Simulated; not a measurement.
## Geometry relaxation of GaP (part 3 of 3)

GaP (slab, 12 atoms in the cell); DFT PBEsol, scalar-relativistic, plane waves, PAW, no spin polarisation; cutoff 420 eV, 4×7×1 k-mesh, Gaussian smearing of 0.05 eV. The structure derives from an entry of the Crystallography Open Database. The input holds or restrains some coordinates. It belongs to a series of runs on one base structure; here: upper atoms moved at random (sigma 0.25 Å), then relaxed.

Geometry of the input (Å; fractional positions):
```
7.6911  0.0000  0.0000
0.0000  3.8456  0.0000
0.0000  0.0000  21.7981
P  0.5000  0.5000  0.3441
P  0.0000  0.5000  0.3441
Ga 0.2500  0.5000  0.4064
Ga 0.7500  0.5000  0.4064
P  0.7558  -0.0001  0.4726
P  0.2495  0.0159  0.4699
Ga 0.5040  -0.0032  0.5305
Ga -0.0006  -0.0079  0.5304
P  -0.0086  0.4896  0.5839
P  0.5190  0.5841  0.6179
Ga 0.7592  0.4655  0.6718
Ga 0.2230  0.5103  0.6482
```

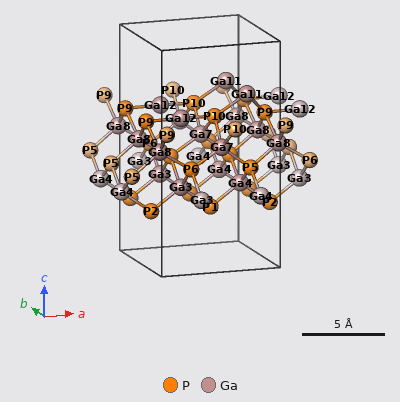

Figure 1. The geometry at step 8 of the log (ball-and-stick view of the 1 × 2 repeat of the cell, with the vacuum cut short, seen slightly off an axis; neighbours outside the cell are drawn fainter; atoms are numbered from 1 in the order of the input).

## Trajectory as extended XYZ (Å, eV, eV/Å), 15 frames, from step=1 to step=15
```
12
Lattice="7.6911 0.0000 0.0000 0.0000 3.8456 0.0000 0.0000 0.0000 21.7981" Properties=species:S:1:pos:R:3:forces:R:3 step=1 energy=-26895.68516
P     3.8456    1.9228    7.5000    0.0673  -0.0119   0.3373
P     0.0000    1.9228    7.5000    0.0058  -0.0003   0.3785
Ga    1.9228    1.9228    8.8596    0.0236   0.4786  -0.5665
Ga    5.7683    1.9228    8.8596   -0.0594   0.0209  -0.3809
P     5.8133   -0.0003   10.3023   -0.5552   0.0374  -0.5389
P     1.9188    0.0611   10.2427    0.3244  -0.4961   0.3955
Ga    3.8765   -0.0122   11.5635   -0.4266   0.1518   0.9022
Ga   -0.0045   -0.0304   11.5621    0.7329  -0.1544  -0.8908
P    -0.0660    1.8829   12.7273   -0.9421   0.3548   1.6069
P     3.9915    2.2462   13.4698   -1.7858   0.2190  -1.8162
Ga    5.8389    1.7900   14.6444    1.3138  -0.6048   0.7249
Ga    1.7148    1.9623   14.1292    1.3014   0.0051  -0.1516
12
Lattice="7.6911 0.0000 0.0000 0.0000 3.8456 0.0000 0.0000 0.0000 21.7981" Properties=species:S:1:pos:R:3:forces:R:3 step=2 energy=-26896.42533
P     3.8456    1.9228    7.5000    0.0457  -0.0168   0.3473
P     0.0000    1.9228    7.5000   -0.0048   0.0051   0.4181
Ga    1.9228    1.9228    8.8596    0.0261   0.2901  -0.3911
Ga    5.7683    1.9228    8.8596   -0.0466   0.0726  -0.3308
P     5.7620    0.0077   10.3031   -0.2110  -0.0209  -0.2421
P     1.9435    0.0412   10.2693    0.0490  -0.2576   0.2386
Ga    3.8481    0.0593   11.6373   -0.1999   0.3880   0.4814
Ga   -0.0018   -0.0154   11.5591    0.4710  -0.0063  -0.5540
P    -0.1176    1.9055   12.8360   -0.4225   0.1946   1.0105
P     3.9971    2.1603   13.2954   -0.7770  -0.1851  -1.0851
Ga    5.8306    1.6545   14.6500    0.6061  -0.4241   0.5490
Ga    1.8230    1.9292   14.0766    0.4643  -0.0392  -0.4416
12
Lattice="7.6911 0.0000 0.0000 0.0000 3.8456 0.0000 0.0000 0.0000 21.7981" Properties=species:S:1:pos:R:3:forces:R:3 step=3 energy=-26896.82314
P     3.8456    1.9228    7.5000    0.0163  -0.0107   0.3522
P     0.0000    1.9228    7.5000   -0.0035   0.0193   0.4326
Ga    1.9228    1.9228    8.8596    0.0391   0.1250  -0.2931
Ga    5.7683    1.9228    8.8596   -0.0328   0.0706  -0.2993
P     5.7427    0.0091   10.3014   -0.0642  -0.0110  -0.0465
P     1.9665    0.0217   10.2904    0.0182  -0.0538   0.0877
Ga    3.8367    0.1557   11.6920    0.0092  -0.1607  -0.3212
Ga    0.0267    0.0116   11.5477    0.0009   0.0621  -0.1026
P    -0.2197    1.9385   12.9378    0.3207   0.1099   0.3583
P     4.0200    2.0666   13.1228   -0.0051   0.1515  -0.0597
Ga    5.8157    1.5505   14.7350    0.0242  -0.2559   0.3467
Ga    1.8908    1.9025   13.9117   -0.3229  -0.0463  -0.4563
12
Lattice="7.6911 0.0000 0.0000 0.0000 3.8456 0.0000 0.0000 0.0000 21.7981" Properties=species:S:1:pos:R:3:forces:R:3 step=4 energy=-26896.97587
P     3.8456    1.9228    7.5000   -0.0182   0.0004   0.3420
P     0.0000    1.9228    7.5000    0.0129   0.0158   0.3693
Ga    1.9228    1.9228    8.8596    0.0113   0.0737  -0.2760
Ga    5.7683    1.9228    8.8596   -0.0123   0.0629  -0.3804
P     5.7553    0.0073   10.2764    0.0058  -0.0158   0.0007
P     1.9319    0.0147   10.2993    0.0402  -0.0152   0.0438
Ga    3.8431    0.1218   11.6270    0.0422  -0.0789  -0.1308
Ga    0.0040    0.0552   11.5815   -0.0966   0.0479  -0.0352
P    -0.2620    1.9833   13.0121    0.3299   0.0136   0.2519
P     4.0882    2.0380   13.0644   -0.1576   0.0196   0.2161
Ga    5.7911    1.3901   14.8255   -0.0515  -0.1472   0.0486
Ga    1.9139    1.8695   13.7241   -0.1059   0.0230  -0.4492
12
Lattice="7.6911 0.0000 0.0000 0.0000 3.8456 0.0000 0.0000 0.0000 21.7981" Properties=species:S:1:pos:R:3:forces:R:3 step=5 energy=-26897.07154
P     3.8456    1.9228    7.5000   -0.0418   0.0149   0.3288
P     0.0000    1.9228    7.5000    0.0389   0.0201   0.3462
Ga    1.9228    1.9228    8.8596    0.0063   0.0419  -0.2258
Ga    5.7683    1.9228    8.8596   -0.0063   0.0261  -0.4028
P     5.7573    0.0044   10.2627    0.0588   0.0241   0.0157
P     1.9283    0.0110   10.3205   -0.0430   0.0027   0.0370
Ga    3.8612    0.0988   11.6151    0.0941  -0.0062  -0.0570
Ga   -0.0192    0.0811   11.5979   -0.1040   0.0119  -0.0426
P    -0.2745    2.0073   13.0667    0.1729  -0.0119   0.0951
P     4.1224    2.0246   13.0770   -0.1473  -0.0273   0.1204
Ga    5.7739    1.2445   14.8562   -0.0050  -0.1244   0.0106
Ga    1.9242    1.8626   13.5296   -0.0234   0.0280  -0.2254
12
Lattice="7.6911 0.0000 0.0000 0.0000 3.8456 0.0000 0.0000 0.0000 21.7981" Properties=species:S:1:pos:R:3:forces:R:3 step=6 energy=-26897.12267
P     3.8456    1.9228    7.5000   -0.0627   0.0191   0.3409
P     0.0000    1.9228    7.5000    0.0622   0.0189   0.3310
Ga    1.9228    1.9228    8.8596   -0.0044   0.0386  -0.1652
Ga    5.7683    1.9228    8.8596    0.0028   0.0348  -0.4989
P     5.7725    0.0068   10.2415   -0.0102   0.0040   0.0222
P     1.9197    0.0094   10.3491    0.0186  -0.0242   0.0011
Ga    3.8962    0.0792   11.5985   -0.0126   0.0140   0.0464
Ga   -0.0495    0.0810   11.6088    0.0001  -0.0005   0.0302
P    -0.2847    2.0042   13.1044   -0.0211  -0.0032   0.0348
P     4.1255    2.0051   13.0966    0.0314  -0.0228   0.0418
Ga    5.7653    1.0474   14.8488   -0.0108  -0.0738  -0.0776
Ga    1.9208    1.8640   13.3796    0.0068  -0.0051  -0.1069
12
Lattice="7.6911 0.0000 0.0000 0.0000 3.8456 0.0000 0.0000 0.0000 21.7981" Properties=species:S:1:pos:R:3:forces:R:3 step=7 energy=-26897.14962
P     3.8456    1.9228    7.5000   -0.0771   0.0153   0.3455
P     0.0000    1.9228    7.5000    0.0767   0.0173   0.3532
Ga    1.9228    1.9228    8.8596    0.0035   0.0150  -0.2004
Ga    5.7683    1.9228    8.8596   -0.0031   0.0460  -0.4548
P     5.7644    0.0087   10.2461    0.0129  -0.0124  -0.0515
P     1.9247    0.0040   10.3598   -0.0163  -0.0097   0.0599
Ga    3.9014    0.0803   11.6162    0.0581  -0.0021  -0.0130
Ga   -0.0578    0.0754   11.6092   -0.0501  -0.0018  -0.0259
P    -0.2927    1.9981   13.1096   -0.0362   0.0138   0.0311
P     4.1391    2.0044   13.1194   -0.0102   0.0067   0.0139
Ga    5.7693    0.8653   14.7756    0.0026  -0.0801  -0.0328
Ga    1.9213    1.8556   13.2689    0.0392  -0.0080  -0.0253
12
Lattice="7.6911 0.0000 0.0000 0.0000 3.8456 0.0000 0.0000 0.0000 21.7981" Properties=species:S:1:pos:R:3:forces:R:3 step=8 energy=-26897.16945
P     3.8456    1.9228    7.5000   -0.0921   0.0134   0.3571
P     0.0000    1.9228    7.5000    0.0914   0.0141   0.3586
Ga    1.9228    1.9228    8.8596    0.0006  -0.0100  -0.1202
Ga    5.7683    1.9228    8.8596   -0.0009   0.0359  -0.5759
P     5.7671    0.0071   10.2232   -0.0003   0.0061   0.0437
P     1.9217   -0.0004   10.3926    0.0040   0.0212  -0.0112
Ga    3.9299    0.0821   11.6147   -0.0710  -0.0022   0.0206
Ga   -0.0863    0.0816   11.6138    0.0712  -0.0083   0.0210
P    -0.2994    2.0051   13.1316   -0.0644  -0.0126   0.0187
P     4.1463    2.0076   13.1340    0.0447  -0.0166   0.0097
Ga    5.7661    0.6843   14.6995    0.0053  -0.0551  -0.0281
Ga    1.9229    1.8449   13.2070    0.0116   0.0140  -0.0940
12
Lattice="7.6911 0.0000 0.0000 0.0000 3.8456 0.0000 0.0000 0.0000 21.7981" Properties=species:S:1:pos:R:3:forces:R:3 step=9 energy=-26897.19508
P     3.8456    1.9228    7.5000   -0.1144   0.0130   0.3753
P     0.0000    1.9228    7.5000    0.1138   0.0131   0.3670
Ga    1.9228    1.9228    8.8596   -0.0046  -0.0129  -0.1683
Ga    5.7683    1.9228    8.8596    0.0024   0.0360  -0.5379
P     5.7721    0.0071   10.2219   -0.0185  -0.0007  -0.0355
P     1.9194   -0.0011   10.4083    0.0302   0.0119   0.0256
Ga    3.9398    0.0697   11.6159    0.0392  -0.0127   0.0553
Ga   -0.0936    0.0695   11.6231   -0.0548  -0.0156   0.0532
P    -0.3175    1.9935   13.1505    0.0182  -0.0143  -0.0023
P     4.1578    1.9945   13.1465    0.0072  -0.0202  -0.0076
Ga    5.7652    0.4973   14.6334   -0.0043  -0.0410  -0.0435
Ga    1.9210    1.8575   13.0722   -0.0144   0.0433  -0.0814
12
Lattice="7.6911 0.0000 0.0000 0.0000 3.8456 0.0000 0.0000 0.0000 21.7981" Properties=species:S:1:pos:R:3:forces:R:3 step=10 energy=-26897.23299
P     3.8456    1.9228    7.5000   -0.1458   0.0093   0.3944
P     0.0000    1.9228    7.5000    0.1460   0.0095   0.4007
Ga    1.9228    1.9228    8.8596    0.0035   0.0010  -0.1836
Ga    5.7683    1.9228    8.8596   -0.0016   0.0332  -0.5917
P     5.7656    0.0061   10.2024    0.0212   0.0002  -0.0309
P     1.9271   -0.0004   10.4533   -0.0365  -0.0166   0.0619
Ga    3.9738    0.0528   11.6386    0.0799  -0.0081   0.0569
Ga   -0.1276    0.0523   11.6334   -0.0660  -0.0066   0.0661
P    -0.3244    1.9780   13.1652    0.0550   0.0005  -0.0398
P     4.1708    1.9782   13.1654   -0.0548   0.0040  -0.0206
Ga    5.7662    0.3152   14.5515    0.0074  -0.0500   0.0047
Ga    1.9232    1.9075   12.8917   -0.0084   0.0237  -0.1183
12
Lattice="7.6911 0.0000 0.0000 0.0000 3.8456 0.0000 0.0000 0.0000 21.7981" Properties=species:S:1:pos:R:3:forces:R:3 step=11 energy=-26897.27778
P     3.8456    1.9228    7.5000   -0.1676   0.0044   0.4364
P     0.0000    1.9228    7.5000    0.1671   0.0044   0.4381
Ga    1.9228    1.9228    8.8596    0.0008  -0.0044  -0.2733
Ga    5.7683    1.9228    8.8596   -0.0006   0.0309  -0.6824
P     5.7671    0.0051   10.1812    0.0067  -0.0033  -0.0229
P     1.9230   -0.0068   10.5072   -0.0064  -0.0149   0.0794
Ga    4.0128    0.0382   11.6543    0.0990   0.0020   0.1109
Ga   -0.1682    0.0377   11.6534   -0.0966   0.0048   0.1003
P    -0.3151    1.9635   13.1746    0.0647  -0.0053  -0.0290
P     4.1620    1.9633   13.1765   -0.0840  -0.0022  -0.0382
Ga    5.7692    0.1857   14.5081   -0.0007  -0.0259  -0.0059
Ga    1.9226    1.9390   12.6992    0.0175   0.0095  -0.1133
12
Lattice="7.6911 0.0000 0.0000 0.0000 3.8456 0.0000 0.0000 0.0000 21.7981" Properties=species:S:1:pos:R:3:forces:R:3 step=12 energy=-26897.31343
P     3.8456    1.9228    7.5000   -0.1766  -0.0040   0.4642
P     0.0000    1.9228    7.5000    0.1765  -0.0038   0.4736
Ga    1.9228    1.9228    8.8596    0.0061  -0.0088  -0.3736
Ga    5.7683    1.9228    8.8596   -0.0028   0.0256  -0.6989
P     5.7646    0.0032   10.1707    0.0244  -0.0218  -0.0172
P     1.9289   -0.0151   10.5812   -0.0389   0.0162  -0.0253
Ga    4.0632    0.0094   11.7012    0.1048   0.0053   0.1413
Ga   -0.2150    0.0088   11.6924   -0.0870   0.0069   0.1609
P    -0.2838    1.9316   13.2071    0.1007   0.0020  -0.1135
P     4.1351    1.9319   13.2104   -0.1038   0.0037  -0.0881
Ga    5.7684    0.0462   14.4796    0.0104  -0.0047   0.0072
Ga    1.9261    1.9372   12.5024   -0.0139  -0.0168   0.0694
12
Lattice="7.6911 0.0000 0.0000 0.0000 3.8456 0.0000 0.0000 0.0000 21.7981" Properties=species:S:1:pos:R:3:forces:R:3 step=13 energy=-26897.31229 accepted=F
P     3.8456    1.9228    7.5000   -0.1696  -0.0032   0.4842
P     0.0000    1.9228    7.5000    0.1696  -0.0032   0.4651
Ga    1.9228    1.9228    8.8596   -0.0134  -0.0021  -0.2820
Ga    5.7683    1.9228    8.8596    0.0066  -0.0109  -0.4872
P     5.7761   -0.0009   10.1976   -0.0562   0.0169  -0.0025
P     1.9077   -0.0097   10.6381    0.0860   0.0171   0.0460
Ga    4.0906    0.0046   11.7668   -0.0368  -0.0041  -0.2006
Ga   -0.2522    0.0042   11.7853   -0.0005  -0.0047  -0.2591
P    -0.2720    1.9253   13.2468   -0.0424   0.0023   0.1630
P     4.1054    1.9259   13.2426    0.0404  -0.0002   0.0869
Ga    5.7675    0.0051   14.5146   -0.0224   0.0022   0.0652
Ga    1.9157    1.9314   12.4931    0.0387  -0.0102  -0.0779
12
Lattice="7.6911 0.0000 0.0000 0.0000 3.8456 0.0000 0.0000 0.0000 21.7981" Properties=species:S:1:pos:R:3:forces:R:3 step=14 energy=-26897.32051
P     3.8456    1.9228    7.5000   -0.1738  -0.0014   0.4645
P     0.0000    1.9228    7.5000    0.1735  -0.0013   0.4690
Ga    1.9228    1.9228    8.8596    0.0028  -0.0025  -0.3206
Ga    5.7683    1.9228    8.8596   -0.0013   0.0017  -0.6300
P     5.7662    0.0006   10.1774    0.0126   0.0041   0.0070
P     1.9255   -0.0069   10.6137   -0.0178   0.0097   0.0018
Ga    4.0871    0.0074   11.7371   -0.0084  -0.0041   0.0113
Ga   -0.2406    0.0070   11.7330    0.0167  -0.0034   0.0208
P    -0.2678    1.9290   13.2280   -0.0211  -0.0002  -0.0172
P     4.1162    1.9294   13.2292    0.0228  -0.0003  -0.0020
Ga    5.7694    0.0238   14.5136    0.0039   0.0016  -0.0015
Ga    1.9246    1.9296   12.4848   -0.0098  -0.0040  -0.0030
12
Lattice="7.6911 0.0000 0.0000 0.0000 3.8456 0.0000 0.0000 0.0000 21.7981" Properties=species:S:1:pos:R:3:forces:R:3 step=15 energy=-26897.32072
P     3.8456    1.9228    7.5000   -0.1736  -0.0002   0.4681
P     0.0000    1.9228    7.5000    0.1738  -0.0002   0.4685
Ga    1.9228    1.9228    8.8596    0.0006  -0.0007  -0.3200
Ga    5.7683    1.9228    8.8596   -0.0003   0.0040  -0.6176
P     5.7684    0.0006   10.1793    0.0001  -0.0023   0.0001
P     1.9231   -0.0023   10.6143   -0.0003  -0.0008   0.0033
Ga    4.0854    0.0031   11.7368    0.0005  -0.0014   0.0005
Ga   -0.2392    0.0031   11.7361   -0.0003  -0.0017   0.0009
P    -0.2713    1.9259   13.2279   -0.0067   0.0023  -0.0026
P     4.1178    1.9260   13.2287    0.0057   0.0019  -0.0037
Ga    5.7688    0.0229   14.5135    0.0005  -0.0008   0.0034
Ga    1.9233    1.9233   12.4879    0.0000  -0.0001  -0.0009
```

## Key numbers

- outcome: converged under the restraints of the input
- electrons treated: 108
- free energy: −26897.3207 eV
- work function, top face: 4.33 eV
- work function, bottom face: 6.26 eV
- Fermi energy: −0.647 eV
- gap on the k-point mesh: none (metallic)
- final volume: 644.72 Å³
- work function (upper face): 4.33 eV
- largest force (length of the vector) at the end, held atoms and coordinates included: 0.618 eV/Å
- hardware: 4 threads of Intel Xeon (Granite Rapids), 192 GiB of memory available, shared host
- wall time: 2.6 min (CPU time 10 min)
- peak memory: 1.5 GiB

## Notes

The program warns: the exchange-correlation potential is rough where the density is thin.
